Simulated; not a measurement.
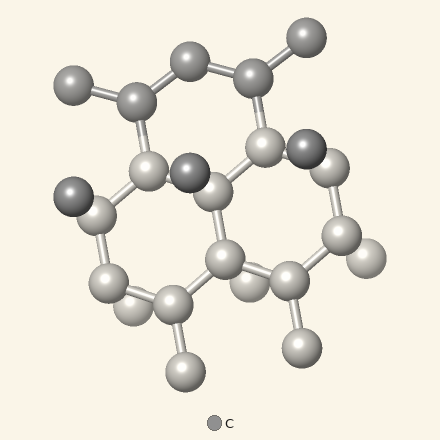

The system is Si on a C(10−1) slab cut from the C2/m phase, its upper half relaxed before the scan (16 atoms of substrate and one adsorbate in a 2 × 1 cell); the picture shows it without the atoms that are moved over the map. 
- Si is moved over the surface cell at a fixed height above a rigid substrate; the origin of the map has the adsorbate above C15; the height is held at 2.50 Å.
- Places are given modulo a cell vector. The map is drawn in real space over the plane of the surface.
- Grid: 4 × 4 points; 12 points were computed and 4 follow by symmetry.
- Places are given in fractions of the 1 × 1 surface cell.
- Energies: eV, counted from the lowest grid point.
- Energies and slopes of some neighbouring points disagree (a jump in structure or state, or too coarse a mesh). The magnetic moment jumps between some neighbouring points. At a fixed height the lowest place need not be the adsorption site.
- Computed with an electronic-structure code, DFT PBE+D3(BJ), scalar-relativistic, plane waves, PAW. Settings: cutoff 420 eV, k-mesh 6×6×1, gaussian smearing 0.05 eV, spin-polarised.

Range: position of Si17 along the first surface vector from 0.00 to 0.75; position of Si17 along the second surface vector from 0.00 to 0.75.

### Predict the map.

The lowest grid point is at the top site over a surface C atom, (0/4, 0/4) of the cell vectors. The highest grid point, a fourfold hollow, (2/4, 2/4) of the cell vectors, lies 1.39 eV above the lowest. At the lowest point the adsorbate has 1 C at 2.50 Å as nearest neighbours, at the highest 1 C at 3.44 Å.

```
second ↓, first →   0/4   1/4   2/4   3/4
              3/4  0.97  1.17  1.09  1.17
              2/4  1.31  1.36  1.39  1.36
              1/4  0.28  0.26  0.24  0.26
              0/4  0.00  0.17  0.01  0.17
```

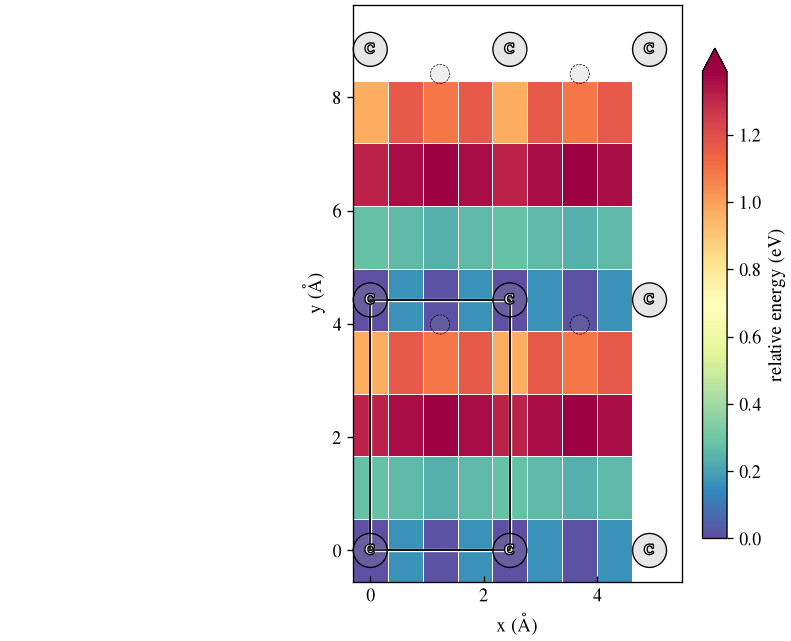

The picture shows one coloured cell a grid point, labelled circles for the atoms of the top layer and small ones for the second layer, the outline of one cell of the 2 × 2 shown, one colour for all values above the top of the scale.

Each point was launched as `dft run input.yaml --threads 2 --pin off --max-ram 6144MiB --backend cpu --events-out ev --progress --plain --runs-dir out`. Time for the 12 points that were run: 31 min on 2 threads of Intel(R) Xeon(R) Platinum 8259CL CPU @ 2.50GHz (Skylake/Cascade Lake), with other jobs on the host.

PAW datasets: the set soft_1.
